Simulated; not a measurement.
Start from this file.

```cif
data_structure
_symmetry_space_group_name_H-M 'F -4 3 m'
_symmetry_Int_Tables_number 216
_cell_length_a 5.6741
_cell_length_b 5.6741
_cell_length_c 5.6741
_cell_angle_alpha 90.000
_cell_angle_beta 90.000
_cell_angle_gamma 90.000
_cell_volume 182.68
loop_
_atom_site_label
_atom_site_type_symbol
_atom_site_symmetry_multiplicity
_atom_site_Wyckoff_symbol
_atom_site_fract_x
_atom_site_fract_y
_atom_site_fract_z
_atom_site_occupancy
Al1 Al 4 a 0.00000 0.00000 0.00000 1
As1 As 4 d 0.25000 0.25000 0.75000 1
```

**Characterise the structure given above.**

This is AlAs. Space group F-43m (No. 216), lattice face-centred cubic. The prototype is zinc blende (sphalerite type). Content of the cell: 4 Al, 4 As (Z = 4). Al is surrounded by four As in a tetrahedral arrangement at 2.46 Å. Each As atom has four Al in a tetrahedral arrangement at 2.46 Å around it. The bonds build a three-dimensional framework.

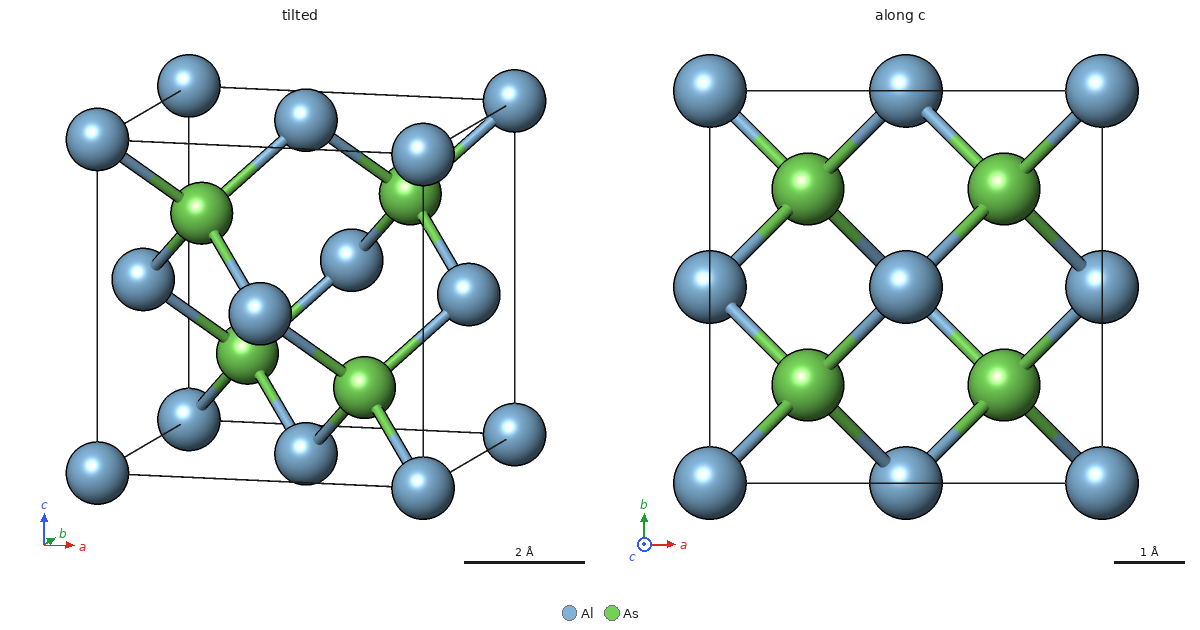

Shown here is a ball-and-stick view of the crystal, taken slightly off an axis and along the c axis. Lines trace the edges of the conventional unit cell. Colours: aluminium light blue, arsenic green.

Origin of the cell: a structure listed in the Materials Project, with elements exchanged, so it need not be a known form of the compound. This is the structure after a relaxation with the program, DFT PBEsol, scalar-relativistic, plane waves, PAW.

Run time: the PBEsol cell relaxation behind this (2 atoms in its input) took 3 s of wall time on one thread of Intel Xeon Platinum 8488C (Sapphire Rapids), with a peak memory of 0.38 GiB. Command: `dft run input.yaml --threads 1 --pin off --max-ram 2560MiB --backend cpu --events-out ev --progress --plain --runs-dir out`. The host was shared with other jobs. The program was a development build.
